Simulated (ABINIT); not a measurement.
# Run report: TiPd₂, optical-spectrum calculation (part 2 of 2)

Continued. System: TiPd₂ (I4/mmm, 3 atoms in the cell). Method: Kohn-Sham DFT of a periodic cell, PBEsol, PseudoDojo NC SR PBEsol v0.4.1 standard, no spin polarisation (ABINIT 10.8.3); cutoff 1142.88 eV, 12×12×12 k-mesh, cold smearing of 0.1 eV. The structure derives from a Materials Project entry.

Geometry of the input (Å; fractional positions):
```
-1.6374  1.6374  4.3882
1.6374  -1.6374  4.3882
1.6374  1.6374  -4.3882
Pd 0.3431  0.3431  -0.0000
Pd 0.6569  0.6569  0.0000
Ti 0.0000  0.0000  0.0000
```

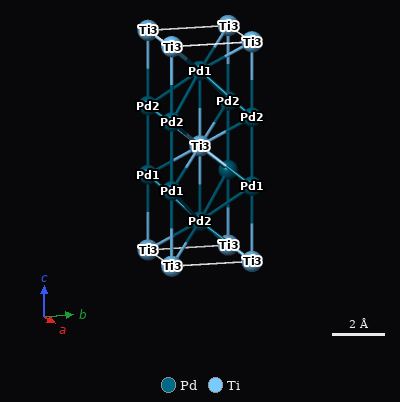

The input geometry (ball-and-stick view of the cell 2 times as large as that of the calculation, set on its symmetry axes, seen slightly off an axis; atoms are numbered from 1 in the order of the input). An atom can appear more than once, as a periodic image.

What the program printed, continued
```
--- !ResultsGS
iteration_state: {dtset: 1, }
comment   : Summary of ground state results
lattice_vectors:
- [ -3.0942338,   3.0942338,   8.2925585, ]
- [  3.0942338,  -3.0942338,   8.2925585, ]
- [  3.0942338,   3.0942338,  -8.2925585, ]
lattice_lengths: [   9.37630,    9.37630,    9.37630, ]
lattice_angles: [141.462, 141.462,  55.640, ] # degrees, (23, 13, 12)
lattice_volume:   3.1758120E+02
convergence: {deltae: -1.239E-11, res2:  3.862E-13, residm:  2.069E-03, diffor: null, }
etotal    :  -3.29093077E+02
entropy   :   0.00000000E+00
fermie    :   4.28320279E-01
cartesian_stress_tensor: # hartree/bohr^3
- [  2.83081911E-04,   0.00000000E+00,   0.00000000E+00, ]
- [  0.00000000E+00,   2.83081911E-04,   0.00000000E+00, ]
- [  0.00000000E+00,   0.00000000E+00,   3.05948653E-04, ]
pressure_GPa:  -8.5528E+00
xred      :
- [  3.4314E-01,   3.4313E-01,  -1.6656E-18, Pd]
- [  6.5686E-01,   6.5686E-01,  -3.1886E-18, Pd]
- [  0.0000E+00,   0.0000E+00,   0.0000E+00, Ti]
cartesian_forces: # hartree/bohr
- [  4.67691868E-19,   3.23131578E-19,   1.73191384E-03, ]
- [ -3.23131578E-19,  -3.40109988E-20,  -1.73191384E-03, ]
- [ -1.44560290E-19,  -2.89120579E-19,  -1.44560290E-19, ]
force_length_stats: {min:   3.54098947E-19, max:   1.73191384E-03, mean:   1.15460923E-03, }
...

 Integrated electronic density in atomic spheres:
 ------------------------------------------------
 Atom  Sphere_radius  Integrated_density
    1        2.00000         15.25857364
    2        2.00000         15.25857364
    3        2.00000          9.41718943
================================================================================

 ----iterations are completed or convergence reached----

 Mean square residual over all n,k,spin=   13.717E-07; max=  20.690E-04
 reduced coordinates (array xred) for    3 atoms
       0.343135000000      0.343135000000     -0.000000000000
       0.656865000000      0.656865000000     -0.000000000000
       0.000000000000      0.000000000000      0.000000000000
 rms dE/dt=  1.1727E-02; max dE/dt=  1.4362E-02; dE/dt below (all hartree)
    1      -0.014361996951     -0.014361996951      0.014361996951
    2       0.014361996951      0.014361996951     -0.014361996951
    3       0.000000000000      0.000000000000      0.000000000000

 cartesian coordinates (angstrom) at end:
    1     -0.00000000000000     0.00000000000000     3.01151266091000
    2     -0.00000000000000     0.00000000000000     5.76495333909000
    3      0.00000000000000     0.00000000000000     0.00000000000000

 cartesian forces (hartree/bohr) at end:
    1      0.00000000000000     0.00000000000000     0.00173191384418
    2     -0.00000000000000    -0.00000000000000    -0.00173191384418
    3     -0.00000000000000    -0.00000000000000    -0.00000000000000
 frms,max,avg= 8.1643202E-04 1.7319138E-03   0.000E+00  0.000E+00  0.000E+00 h/b

 cartesian forces (eV/Angstrom) at end:
    1      0.00000000000000     0.00000000000000     0.08905859061917
    2     -0.00000000000000    -0.00000000000000    -0.08905859061917
    3     -0.00000000000000    -0.00000000000000    -0.00000000000000
 frms,max,avg= 4.1982622E-02 8.9058591E-02   0.000E+00  0.000E+00  0.000E+00 e/A
 length scales=  1.889726125908  1.889726125908  1.889726125908 bohr
              =  1.000000000000  1.000000000000  1.000000000000 angstroms
 Fermi (or HOMO) energy (hartree) =   0.42832   Average Vxc (hartree)=  -0.48191
 Eigenvalues (hartree) for nkpt= 163  k points:
 kpt#   1, nband= 29, wtk=  0.00058, kpt=  0.0000  0.0000  0.0000 (reduced coord)
  -2.67176   -2.67053   -1.67084   -1.41537   -1.41417   -1.41417   -1.41146   -1.41146
  -1.40829   -0.80112   -0.79909   -0.79909    0.16926    0.27424    0.28139    0.29179
   0.30280    0.31429    0.33310    0.33310    0.34300    0.34300    0.37548    0.41045
   0.46202    0.46240    0.46240    0.50657    0.60499
      occupation numbers for kpt#   1
   2.00000    2.00000    2.00000    2.00000    2.00000    2.00000    2.00000    2.00000
   2.00000    2.00000    2.00000    2.00000    2.00000    2.00000    2.00000    2.00000
   2.00000    2.00000    2.00000    2.00000    2.00000    2.00000    2.00000    2.00000
   0.00000    0.00000    0.00000    0.00000    0.00000
 prteigrs : prtvol=0 or 1, do not print more k-points.

--- !EnergyTerms
iteration_state     : {dtset: 1, }
comment             : Components of total free energy in Hartree
kinetic             :  1.14014388310250E+02
hartree             :  6.78034647208284E+01
xc                  : -4.95768376525473E+01
Ewald energy        : -2.38379005429188E+02
psp_core            :  1.01438372829609E+01
local_psp           : -2.35900738917892E+02
non_local_psp       :  2.80178156867319E+00
internal            : -3.29093110116914E+02
'-kT*entropy'       :  3.32804262704167E-05
total_energy        : -3.29093076836488E+02
total_energy_eV     : -8.95507882467597E+03
band_energy         : -2.80382147991677E+01
...

 Cartesian components of stress tensor (hartree/bohr^3)
  sigma(1 1)=  2.83081911E-04  sigma(3 2)=  0.00000000E+00
  sigma(2 2)=  2.83081911E-04  sigma(3 1)=  0.00000000E+00
  sigma(3 3)=  3.05948653E-04  sigma(2 1)=  0.00000000E+00

-Cartesian components of stress tensor (GPa)         [Pressure= -8.5528E+00 GPa]
- sigma(1 1)=  8.32855736E+00  sigma(3 2)=  0.00000000E+00
- sigma(2 2)=  8.32855736E+00  sigma(3 1)=  0.00000000E+00
- sigma(3 3)=  9.00132015E+00  sigma(2 1)=  0.00000000E+00

================================================================================
== DATASET  2 ==================================================================

--- !DatasetInfo
iteration_state: {dtset: 2, }
dimensions: {natom: 3, nkpt: 163, mband: 34, nsppol: 1, nspinor: 1, nspden: 1, mpw: 4156, }
cutoff_energies: {ecut:  42.0, pawecutdg:  -1.0, }
electrons: {nelect:   4.80000000E+01, charge:   0.00000000E+00, occopt:   4.00000000E+00, tsmear:   3.67493222E-03, }
meta: {optdriver: 0, ionmov: 0, optcell: 0, iscf: -3, paral_kgb: 0, }
...

 mkfilename : getden/=0, take file _DEN from output of DATASET   1.

 Real(R)+Recip(G) space primitive vectors, cartesian coordinates (Bohr,Bohr^-1):
 R(1)= -3.0942338  3.0942338  8.2925585  G(1)=  0.0000000  0.1615909  0.0602950
 R(2)=  3.0942338 -3.0942338  8.2925585  G(2)=  0.1615909  0.0000000  0.0602950
 R(3)=  3.0942338  3.0942338 -8.2925585  G(3)=  0.1615909  0.1615909  0.0000000
 Unit cell volume ucvol=  3.1758120E+02 bohr^3
 Angles (23,13,12)=  1.41461761E+02  1.41461761E+02  5.56404026E+01 degrees

 getcut: wavevector=  0.0000  0.0000  0.0000  ngfft=  60  60  60
         ecut(hartree)=     42.000   => boxcut(ratio)=   2.19487
--------------------------------------------------------------------------------

================================================================================

--- !BeginCycle
iteration_state: {dtset: 2, }
solver: {iscf: -3, nstep: 120, nline: 4, wfoptalg: 0, }
tolerances: {tolwfr: 1.00E-12, }
...

     iter   Etot(hartree)      deltaE(h)  residm     vres2
 Non-SCF case, kpt    1 (  0.00000  0.00000  0.00000), residuals and eigenvalues=
  7.29E-13  7.37E-13  7.30E-13  4.71E-13  4.43E-13  4.60E-13  2.28E-13  4.18E-13
  4.71E-13  6.27E-13  5.41E-13  6.00E-13  1.55E-13  7.62E-13  4.00E-13  2.58E-13
  2.09E-13  8.89E-13  2.59E-13  5.37E-13  1.48E-13  4.77E-13  3.32E-13  6.57E-13
  5.12E-13  3.69E-13  4.02E-13  3.51E-13  2.22E-13  7.55E-13  4.85E-09  2.90E-07
  4.62E-08  9.50E-07
 -2.6718E+00 -2.6705E+00 -1.6708E+00 -1.4154E+00 -1.4142E+00 -1.4142E+00
 -1.4115E+00 -1.4115E+00 -1.4083E+00 -8.0112E-01 -7.9909E-01 -7.9909E-01
  1.6926E-01  2.7424E-01  2.8139E-01  2.9179E-01  3.0280E-01  3.1429E-01
  3.3310E-01  3.3310E-01  3.4300E-01  3.4300E-01  3.7548E-01  4.1045E-01
  4.6202E-01  4.6240E-01  4.6240E-01  5.0657E-01  6.0499E-01  6.2178E-01
  8.6667E-01  8.6667E-01  8.6824E-01  8.6824E-01
 prteigrs : prtvol=0 or 1, do not print more k-points.

--- !ResultsGS
iteration_state: {dtset: 2, }
comment   : Summary of ground state results
lattice_vectors:
- [ -3.0942338,   3.0942338,   8.2925585, ]
- [  3.0942338,  -3.0942338,   8.2925585, ]
- [  3.0942338,   3.0942338,  -8.2925585, ]
lattice_lengths: [   9.37630,    9.37630,    9.37630, ]
lattice_angles: [141.462, 141.462,  55.640, ] # degrees, (23, 13, 12)
lattice_volume:   3.1758120E+02
convergence: {deltae:  0.000E+00, res2:  0.000E+00, residm:  9.999E-13, diffor:  0.000E+00, }
etotal    :  -3.29093077E+02
entropy   :   0.00000000E+00
fermie    :   4.28320280E-01
cartesian_stress_tensor: null
pressure_GPa: null
xred      :
- [  3.4314E-01,   3.4313E-01,  -1.6656E-18, Pd]
- [  6.5686E-01,   6.5686E-01,  -3.1886E-18, Pd]
- [  0.0000E+00,   0.0000E+00,   0.0000E+00, Ti]
cartesian_forces: null
force_length_stats: {min: null, max: null, mean: null, }
...

 Integrated electronic density in atomic spheres:
 ------------------------------------------------
 Atom  Sphere_radius  Integrated_density
    1        2.00000         15.25857356
    2        2.00000         15.25857356
    3        2.00000          9.41718938
================================================================================

 ----iterations are completed or convergence reached----

 Mean square residual over all n,k,spin=   51.246E-14; max=  99.989E-14
 reduced coordinates (array xred) for    3 atoms
       0.343135000000      0.343135000000     -0.000000000000
       0.656865000000      0.656865000000     -0.000000000000
       0.000000000000      0.000000000000      0.000000000000

 cartesian coordinates (angstrom) at end:
    1     -0.00000000000000     0.00000000000000     3.01151266091000
    2     -0.00000000000000     0.00000000000000     5.76495333909000
    3      0.00000000000000     0.00000000000000     0.00000000000000
 length scales=  1.889726125908  1.889726125908  1.889726125908 bohr
              =  1.000000000000  1.000000000000  1.000000000000 angstroms
 Eigenvalues (hartree) for nkpt= 163  k points:
 kpt#   1, nband= 34, wtk=  0.00058, kpt=  0.0000  0.0000  0.0000 (reduced coord)
  -2.67176   -2.67053   -1.67084   -1.41537   -1.41417   -1.41417   -1.41146   -1.41146
  -1.40829   -0.80112   -0.79909   -0.79909    0.16926    0.27424    0.28139    0.29179
   0.30280    0.31429    0.33310    0.33310    0.34300    0.34300    0.37548    0.41045
   0.46202    0.46240    0.46240    0.50657    0.60499    0.62178    0.86667    0.86667
   0.86824    0.86824
      occupation numbers for kpt#   1
   2.00000    2.00000    2.00000    2.00000    2.00000    2.00000    2.00000    2.00000
   2.00000    2.00000    2.00000    2.00000    2.00000    2.00000    2.00000    2.00000
   2.00000    2.00000    2.00000    2.00000    2.00000    2.00000    2.00000    2.00000
   0.00000    0.00000    0.00000    0.00000    0.00000    0.00000    0.00000    0.00000
   0.00000    0.00000
 prteigrs : prtvol=0 or 1, do not print more k-points.

--- !EnergyTerms
iteration_state     : {dtset: 2, }
comment             : Components of total free energy in Hartree
kinetic             :  1.14014387241976E+02
hartree             :  6.78034647208284E+01
xc                  : -4.95768376525473E+01
Ewald energy        : -2.38379005429188E+02
psp_core            :  1.01438372829609E+01
local_psp           : -2.35900738917892E+02
non_local_psp       :  2.80178175787336E+00
internal            : -3.29093110995988E+02
'-kT*entropy'       :  3.32804262111451E-05
total_energy        : -3.29093077715562E+02
...

--- !EnergyTermsDC
iteration_state     : {dtset: 2, }
comment             : '"Double-counting" decomposition of free energy'
band_energy         : -2.80382147418345E+01
Ewald energy        : -2.38379005429188E+02
psp_core            :  1.01438372829609E+01
xc_dc               : -7.28197272288367E+01
internal            : -3.29093110116898E+02
'-kT*entropy'       :  3.32804262111451E-05
total_energy_dc     : -3.29093076836472E+02
...

================================================================================
== DATASET  3 ==================================================================

--- !DatasetInfo
iteration_state: {dtset: 3, }
dimensions: {natom: 3, nkpt: 163, mband: 30, nsppol: 1, nspinor: 1, nspden: 1, mpw: 4156, }
cutoff_energies: {ecut:  42.0, pawecutdg:  -1.0, }
electrons: {nelect:   4.80000000E+01, charge:   0.00000000E+00, occopt:   4.00000000E+00, tsmear:   3.67493222E-03, }
meta: {optdriver: 8, wfk_task: 7, }
...

 mkfilename : getwfk/=0, take file _WFK from output of DATASET   2.

--------------------------------------------------------------------------------

 Computation of velocity matrix elements (DDK)

 Parameters extracted from the Abinit header:
    ecut:     42.0
    nkpt:    1728
    mband:   34
    nsppol:  1
    nspinor: 1
    useylm:  0
    inclvkb: 2
    bmin: 1, bmax: 34
    Computing diagonal and off-diagonal matrix elements
    Between band index bmin: 1, bmax: 34

== END DATASET(S) ==============================================================
================================================================================

 -outvars: echo values of variables after computation  --------
            acell      1.8897261259E+00  1.8897261259E+00  1.8897261259E+00 Bohr
           etotal1    -3.2909307684E+02
           etotal2    -3.2909307684E+02
           etotal3     0.0000000000E+00
            fcart1     4.6769186782E-19  3.2313157816E-19  1.7319138442E-03
                      -3.2313157816E-19 -3.4010998826E-20 -1.7319138442E-03
                      -1.4456028966E-19 -2.8912057933E-19 -1.4456028966E-19
            fcart3     0.0000000000E+00  0.0000000000E+00  0.0000000000E+00
                       0.0000000000E+00  0.0000000000E+00  0.0000000000E+00
                       0.0000000000E+00  0.0000000000E+00  0.0000000000E+00
            rprim     -1.6373980000E+00  1.6373980000E+00  4.3882330000E+00
                       1.6373980000E+00 -1.6373980000E+00  4.3882330000E+00
                       1.6373980000E+00  1.6373980000E+00 -4.3882330000E+00
           strten1     2.8308191077E-04  2.8308191077E-04  3.0594865344E-04
                       0.0000000000E+00  0.0000000000E+00  0.0000000000E+00
           strten3     0.0000000000E+00  0.0000000000E+00  0.0000000000E+00
                       0.0000000000E+00  0.0000000000E+00  0.0000000000E+00
           xangst     -4.9638204615E-17  4.4183553963E-17  3.0115126609E+00
                      -1.0241809415E-16  9.1976229867E-17  5.7649533391E+00
                       0.0000000000E+00  0.0000000000E+00  0.0000000000E+00
             xred      3.4313500000E-01  3.4313500000E-01 -1.6656459371E-18
                       6.5686500000E-01  6.5686500000E-01 -3.1885541214E-18
                       0.0000000000E+00  0.0000000000E+00  0.0000000000E+00
 Calculation completed.
```

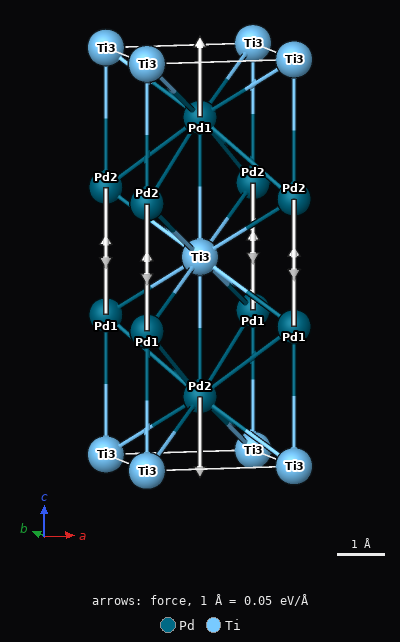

Forces on the atoms as white arrows (ball-and-stick view of the cell 2 times as large as that of the calculation, set on its symmetry axes, seen slightly off an axis; atoms are numbered from 1 in the order of the input). The largest act on Pd1, Pd2 (0.09 eV/Å). The geometry is not a stationary point of this energy.

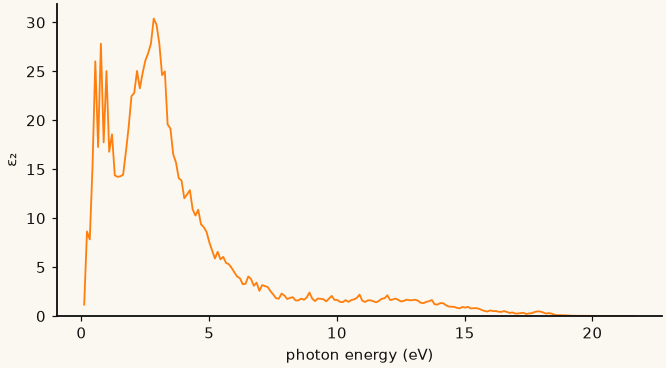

Imaginary part of the dielectric function (first component that the program prints). The highest peak, 30.4, lies at 2.83 eV.

The ABINIT run behind this (3 atoms in its input) needed 13 min of wall time on 4 MPI ranks of Intel Xeon Platinum 8488C (Sapphire Rapids). The host was shared with other jobs.
